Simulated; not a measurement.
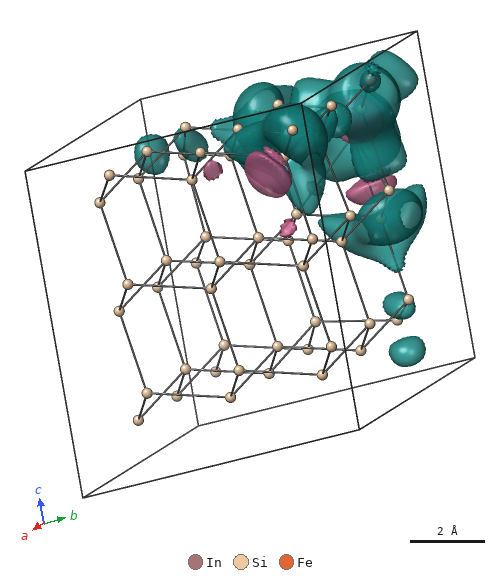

Figure 1: InFeSi₅₃ (cell with a defect). Isosurfaces of the magnetisation density (up minus down) at +0.008 (teal) and −0.008 e/Å³ (pink), seen slightly off an axis. Sticks mark near contacts.

Spin-polarised.

Computed with DFT PBE, scalar-relativistic, plane waves, PAW.

Core electrons are frozen (PAW), and the valence fields are smoothed inside the atomic spheres.

InFeSi₅₃ (cell with a defect), 55 atoms, a = 11.60 Å, b = 11.60 Å, c = 11.60 Å, α = 60.00°, β = 60.00°, γ = 60.00°.

Q: Where is the spin, and how is it ordered?

A: The largest spin moments sit on Fe: +2.0 μB in one cell of 55 atoms: a single local moment. The cell of the calculation (55 atoms) carries 3.0 μB of net spin moment.

Cost: the PBE relaxation behind this (55 atoms in its input) took 9.6 min on 4 threads of virtual AMD Turin (Zen 5), with a peak memory of 6.7 GiB. The host was shared, and the program was a development build.
